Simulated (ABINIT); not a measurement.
## Single-point calculation of MoSi₂

- system: MoSi₂ (3 atoms in the cell)
- method: Kohn-Sham DFT of a periodic cell, LDA, PseudoDojo NC SR LDA v0.4.1 standard, no spin polarisation (ABINIT 10.8.3)

The structure derives from an entry of the Crystallography Open Database.

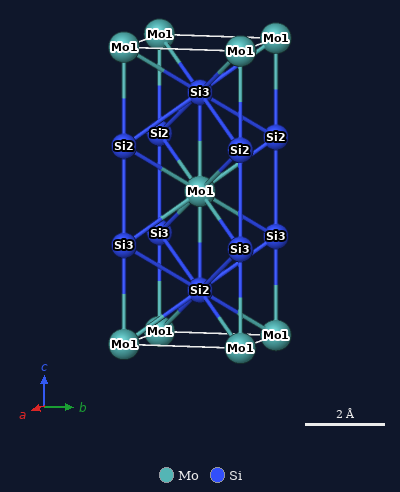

Fig. 1: The input geometry (ball-and-stick view of the cell 2 times as large as that of the calculation, set on its symmetry axes, seen slightly off an axis; atoms are numbered from 1 in the order of the input). Near neighbours in the crystal (not all of them lie inside the picture): Mo has 10 Si at 2.54 to 2.55 Å; Si has 5 Mo at 2.54 to 2.55 Å and 5 Si at 2.54 to 2.55 Å.

The input
```
# Pseudopotentials
pp_dirpath "./"
pseudos "Mo.upf, Si.upf"

# Structure
acell 3*1.0
rprim
    -2.9406824216     2.9406824216     7.2239701611
     2.9406824216    -2.9406824216     7.2239701611
     2.9406824216     2.9406824216    -7.2239701611
ntypat 2
znucl 42 14
natom 3
typat 1 2 2
xred
     0.0000000000     0.0000000000     0.0000000000
     0.6670000000     0.6670000000     0.0000000000
     0.3330000000     0.3330000000     0.0000000000
chkprim 0
chksymtnons 0
tolsym 1.0e-6

# Plane-wave basis
ecut 952.398519 eV

# k points
kptopt 1
ngkpt 9 9 9
nshiftk 1
shiftk 0.0 0.0 0.0

# Exchange and correlation
ixc 7

# Bands and occupations
nband 15
occopt 3
tsmear 0.00183747

# SCF cycle
nstep 100
tolvrs 1.0e-10

# Output
iomode 3
prtwf 0
prtden 0
prteig 0
prtebands 0
enunit 1
```

Run on 1 thread of Arm Neoverse V2, 24 GiB of memory available, shared host.

Launch command:
```bash
abinit run.abi > log 2>&1
```

Log
```
.Version 10.8.3 of ABINIT
 Symmetries : space group I4/m m m (#139); Bravais tI (body-center tetrag.)
================================================================================
 Values of the parameters that define the memory need of the present run
     intxc =       0    ionmov =       0      iscf =       7    lmnmax =       6
     lnmax =       6     mgfft =      48  mpssoang =       3    mqgrid =    3001
     natom =       3  nloc_mem =       1    nspden =       1   nspinor =       1
    nsppol =       1      nsym =      16    n1xccc =    2501    ntypat =       2
    occopt =       3   xclevel =       1
       mpw =        2486          nfft =      110592          nkpt =          75
================================================================================
================================================================================

--------------------------------------------------------------------------------
------------- Echo of variables that govern the present computation ------------
--------------------------------------------------------------------------------
 -outvars: echo values of preprocessed input variables --------
            acell      1.0000000000E+00  1.0000000000E+00  1.0000000000E+00 Bohr
              amu      9.59400000E+01  2.80855000E+01
          chkprim           0
      chksymtnons           0
             ecut      3.50000000E+01 Hartree
           enunit           1
                       outvar_i_n : Printing only first  50 k-points.
              ixc           7
                       outvar_i_n : Printing only first  50 k-points.
         kptrlatt        9    0    0      0    9    0      0    0    9
          kptrlen      5.29322836E+01
            natom           3
            nband          15
            ngfft          48      48      48
             nkpt          75
            nstep         100
             nsym          16
           ntypat           2
                       prtocc : prtvol=0, do not print more k-points.
           occopt           3
           prtden           0
        prtebands           0
           prteig           0
            prtwf           0
            rprim     -2.9406824216E+00  2.9406824216E+00  7.2239701611E+00
                       2.9406824216E+00 -2.9406824216E+00  7.2239701611E+00
                       2.9406824216E+00  2.9406824216E+00 -7.2239701611E+00
          spgroup         139
           tolsym      1.00000000E-06
           tolvrs      1.00000000E-10
           tsmear      1.83747000E-03 Hartree
            typat      1  2  2
                       outvars : Printing only first  50 k-points.
           xangst      0.0000000000E+00  0.0000000000E+00  0.0000000000E+00
                       1.5829289500E-17  3.2287563821E-17  5.0995623455E+00
                      -7.3924526004E-18  3.1414809655E-17  2.5459584124E+00
            xcart      0.0000000000E+00  0.0000000000E+00  0.0000000000E+00
                       2.9913021922E-17  6.1014652894E-17  9.6367761949E+00
                      -1.3969710814E-17  5.9365386546E-17  4.8111641273E+00
             xred      0.0000000000E+00  0.0000000000E+00  0.0000000000E+00
                       6.6700000000E-01  6.6700000000E-01  1.5460301688E-17
                       3.3300000000E-01  3.3300000000E-01  7.7185614127E-18
            znucl       42.00000   14.00000

================================================================================

 chkinp: Checking input parameters for consistency.

================================================================================
== DATASET  1 ==================================================================

--- !DatasetInfo
iteration_state: {dtset: 1, }
dimensions: {natom: 3, nkpt: 75, mband: 15, nsppol: 1, nspinor: 1, nspden: 1, mpw: 2486, }
cutoff_energies: {ecut:  35.0, pawecutdg:  -1.0, }
electrons: {nelect:   2.20000000E+01, charge:   0.00000000E+00, occopt:   3.00000000E+00, tsmear:   1.83747000E-03, }
meta: {optdriver: 0, ionmov: 0, optcell: 0, iscf: 7, paral_kgb: 0, }
...

 Exchange-correlation functional for the present dataset will be:
  LDA: Perdew-Wang 92 LSD fit to Ceperley-Alder data - ixc=7
  J.P.Perdew and Y.Wang, PRB 45, 13244 (1992)

 Real(R)+Recip(G) space primitive vectors, cartesian coordinates (Bohr,Bohr^-1):
 R(1)= -2.9406824  2.9406824  7.2239702  G(1)=  0.0000000  0.1700286  0.0692140
 R(2)=  2.9406824 -2.9406824  7.2239702  G(2)=  0.1700286  0.0000000  0.0692140
 R(3)=  2.9406824  2.9406824 -7.2239702  G(3)=  0.1700286  0.1700286  0.0000000
 Unit cell volume ucvol=  2.4988040E+02 bohr^3
 Angles (23,13,12)=  1.38683989E+02  1.38683989E+02  5.98570360E+01 degrees

 getcut: wavevector=  0.0000  0.0000  0.0000  ngfft=  48  48  48
         ecut(hartree)=     35.000   => boxcut(ratio)=   2.16227

--- Pseudopotential description ------------------------------------------------
- pspini: atom type   1  psp file is ./Mo.upf
12 -1012 2 -1 1602                            pspcod,pspxc,lmax,lloc,mmax
     nproj     2     2     2

- pspini: atom type   2  psp file is ./Si.upf
12 -1012 2 -1 1510                            pspcod,pspxc,lmax,lloc,mmax
     nproj     2     2     2

   6.42687854E+02                                ecore*ucvol(ha*bohr**3)
--------------------------------------------------------------------------------

================================================================================

--- !BeginCycle
iteration_state: {dtset: 1, }
solver: {iscf: 7, nstep: 100, nline: 4, wfoptalg: 0, }
tolerances: {tolvrs: 1.00E-10, }
...

     iter   Etot(hartree)      deltaE(h)  residm     vres2
 ETOT  1  -78.827538390537    -7.883E+01 9.731E-02 9.342E+02
 ETOT  2  -78.718623721555     1.089E-01 6.204E-02 2.827E+03
 ETOT  3  -78.956025455087    -2.374E-01 1.088E-02 8.909E+00
 ETOT  4  -78.956870824315    -8.454E-04 5.484E-03 5.473E-01
 ETOT  5  -78.956913921497    -4.310E-05 2.607E-03 2.822E-02
 ETOT  6  -78.956916422852    -2.501E-06 3.106E-03 2.583E-04
 ETOT  7  -78.956916444609    -2.176E-08 4.599E-03 1.478E-07
 ETOT  8  -78.956916444650    -4.066E-11 1.854E-03 4.692E-08
 ETOT  9  -78.956916444655    -4.817E-12 1.551E-03 5.830E-10
 ETOT 10  -78.956916444655    -8.100E-13 1.052E-03 6.550E-12

 At SCF step   10       vres2   =  6.55E-12 < tolvrs=  1.00E-10 =>converged.

 Cartesian components of stress tensor (hartree/bohr^3)
  sigma(1 1)= -4.56825442E-04  sigma(3 2)=  0.00000000E+00
  sigma(2 2)= -4.56825442E-04  sigma(3 1)=  0.00000000E+00
  sigma(3 3)= -4.65550719E-04  sigma(2 1)=  0.00000000E+00

--- !ResultsGS
iteration_state: {dtset: 1, }
comment   : Summary of ground state results
lattice_vectors:
- [ -2.9406824,   2.9406824,   7.2239702, ]
- [  2.9406824,  -2.9406824,   7.2239702, ]
- [  2.9406824,   2.9406824,  -7.2239702, ]
lattice_lengths: [   8.33552,    8.33552,    8.33552, ]
lattice_angles: [138.684, 138.684,  59.857, ] # degrees, (23, 13, 12)
lattice_volume:   2.4988040E+02
convergence: {deltae: -8.100E-13, res2:  6.550E-12, residm:  1.052E-03, diffor: null, }
etotal    :  -7.89569164E+01
entropy   :   0.00000000E+00
fermie    :   5.21349634E-01
cartesian_stress_tensor: # hartree/bohr^3
- [ -4.56825442E-04,   0.00000000E+00,   0.00000000E+00, ]
- [  0.00000000E+00,  -4.56825442E-04,   0.00000000E+00, ]
- [  0.00000000E+00,   0.00000000E+00,  -4.65550719E-04, ]
pressure_GPa:   1.3526E+01
xred      :
- [  0.0000E+00,   0.0000E+00,   0.0000E+00, Mo]
- [  6.6700E-01,   6.6700E-01,   1.5460E-17, Si]
- [  3.3300E-01,   3.3300E-01,   7.7186E-18, Si]
cartesian_forces: # hartree/bohr
- [ -0.00000000E+00,  -0.00000000E+00,  -0.00000000E+00, ]
- [ -1.38988917E-18,  -5.22527431E-19,  -5.25544463E-03, ]
- [  1.38988917E-18,   5.22527431E-19,   5.25544463E-03, ]
force_length_stats: {min:   0.00000000E+00, max:   5.25544463E-03, mean:   3.50362975E-03, }
...

 Integrated electronic density in atomic spheres:
 ------------------------------------------------
 Atom  Sphere_radius  Integrated_density
    1        2.00000         10.69305089
    2        2.00000          1.89308786
    3        2.00000          1.89308786
================================================================================

 ----iterations are completed or convergence reached----

 Mean square residual over all n,k,spin=   32.109E-07; max=  10.524E-04
 reduced coordinates (array xred) for    3 atoms
       0.000000000000      0.000000000000      0.000000000000
       0.667000000000      0.667000000000      0.000000000000
       0.333000000000      0.333000000000      0.000000000000
 rms dE/dt=  3.0998E-02; max dE/dt=  3.7965E-02; dE/dt below (all hartree)
    1       0.000000000000      0.000000000000      0.000000000000
    2       0.037965175205      0.037965175205     -0.037965175205
    3      -0.037965175205     -0.037965175205      0.037965175205

 cartesian coordinates (angstrom) at end:
    1      0.00000000000000     0.00000000000000     0.00000000000000
    2      0.00000000000000     0.00000000000000     5.09956234545792
    3     -0.00000000000000     0.00000000000000     2.54595841235006

 cartesian forces (hartree/bohr) at end:
    1     -0.00000000000000    -0.00000000000000    -0.00000000000000
    2     -0.00000000000000    -0.00000000000000    -0.00525544463201
    3      0.00000000000000     0.00000000000000     0.00525544463201
 frms,max,avg= 2.4774404E-03 5.2554446E-03   0.000E+00  0.000E+00  0.000E+00 h/b

 cartesian forces (eV/Angstrom) at end:
    1     -0.00000000000000    -0.00000000000000    -0.00000000000000
    2     -0.00000000000000    -0.00000000000000    -0.27024582866845
    3      0.00000000000000     0.00000000000000     0.27024582866845
 frms,max,avg= 1.2739511E-01 2.7024583E-01   0.000E+00  0.000E+00  0.000E+00 e/A
 length scales=  1.000000000000  1.000000000000  1.000000000000 bohr
              =  0.529177210544  0.529177210544  0.529177210544 angstroms
 Fermi (or HOMO) energy (eV) =  14.18665   Average Vxc (eV)= -12.87816
 Eigenvalues (   eV  ) for nkpt=  75  k points:
 kpt#   1, nband= 15, wtk=  0.00137, kpt=  0.0000  0.0000  0.0000 (reduced coord)
 -46.23895  -20.52881  -20.36476  -20.36476    0.19075    7.40777   10.81777   10.91494
  11.37122   11.37122   14.72949   17.16589   17.83172   18.15709   18.16542
 prteigrs : prtvol=0 or 1, do not print more k-points.

--- !EnergyTerms
iteration_state     : {dtset: 1, }
comment             : Components of total free energy in Hartree
kinetic             :  2.60156608670213E+01
hartree             :  1.44565440941245E+01
xc                  : -1.36772539006149E+01
Ewald energy        : -6.45188169603882E+01
psp_core            :  2.57198189019257E+00
local_psp           : -5.36632974292488E+01
non_local_psp       :  9.85837614884836E+00
internal            : -7.89568052900652E+01
'-kT*entropy'       : -1.11154590117412E-04
total_energy        : -7.89569164446553E+01
total_energy_eV     : -2.14852715016717E+03
band_energy         : -3.20228278609642E+00
...

 Cartesian components of stress tensor (hartree/bohr^3)
  sigma(1 1)= -4.56825442E-04  sigma(3 2)=  0.00000000E+00
  sigma(2 2)= -4.56825442E-04  sigma(3 1)=  0.00000000E+00
  sigma(3 3)= -4.65550719E-04  sigma(2 1)=  0.00000000E+00

-Cartesian components of stress tensor (GPa)         [Pressure=  1.3526E+01 GPa]
- sigma(1 1)= -1.34402685E+01  sigma(3 2)=  0.00000000E+00
- sigma(2 2)= -1.34402685E+01  sigma(3 1)=  0.00000000E+00
- sigma(3 3)= -1.36969750E+01  sigma(2 1)=  0.00000000E+00

== END DATASET(S) ==============================================================
================================================================================

 -outvars: echo values of variables after computation  --------
            acell      1.0000000000E+00  1.0000000000E+00  1.0000000000E+00 Bohr
           etotal     -7.8956916445E+01
            fcart     -0.0000000000E+00 -0.0000000000E+00 -0.0000000000E+00
                      -1.3898891692E-18 -5.2252743123E-19 -5.2554446320E-03
                       1.3898891692E-18  5.2252743123E-19  5.2554446320E-03
            rprim     -2.9406824216E+00  2.9406824216E+00  7.2239701611E+00
                       2.9406824216E+00 -2.9406824216E+00  7.2239701611E+00
                       2.9406824216E+00  2.9406824216E+00 -7.2239701611E+00
           strten     -4.5682544215E-04 -4.5682544215E-04 -4.6555071928E-04
                       0.0000000000E+00  0.0000000000E+00  0.0000000000E+00
           xangst      0.0000000000E+00  0.0000000000E+00  0.0000000000E+00
                       1.5829289500E-17  3.2287563821E-17  5.0995623455E+00
                      -7.3924526004E-18  3.1414809655E-17  2.5459584124E+00
             xred      0.0000000000E+00  0.0000000000E+00  0.0000000000E+00
                       6.6700000000E-01  6.6700000000E-01  1.5460301688E-17
                       3.3300000000E-01  3.3300000000E-01  7.7185614127E-18
 Calculation completed.
```

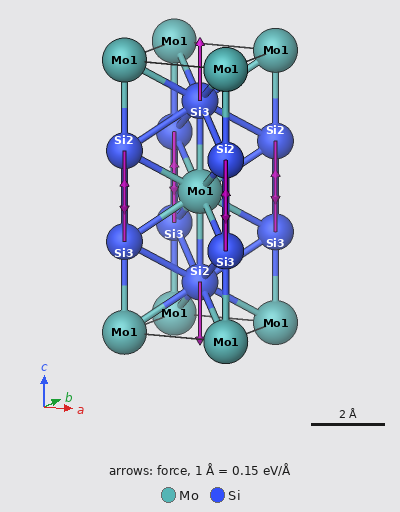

Fig. 2: Forces on the atoms as pink arrows (ball-and-stick view of the cell 2 times as large as that of the calculation, set on its symmetry axes, seen slightly off an axis; atoms are numbered from 1 in the order of the input). The largest act on Si2, Si3 (0.27 eV/Å). The geometry is not a stationary point of this energy.

Summary

```json
{"quantity": "outcome", "value": "converged"}
{"quantity": "space group (tolerance 0.01 Å)", "value": "I4/mmm (139)"}
{"quantity": "electrons treated", "value": "22"}
{"quantity": "free energy", "value": "−2148.5272 eV"}
{"quantity": "Fermi energy", "value": "14.187 eV"}
{"quantity": "gap on the k-point mesh", "value": "none (metallic)"}
{"quantity": "pressure", "value": "13.53 GPa"}
{"quantity": "largest force (length of the vector)", "value": "0.270 eV/Å"}
{"quantity": "wall time", "value": "2 min"}
{"quantity": "peak memory", "value": "0.12 GiB"}
```

Notes

The cell is under a pressure of 13.5 GPa at this level, so it is not at its volume of zero pressure.
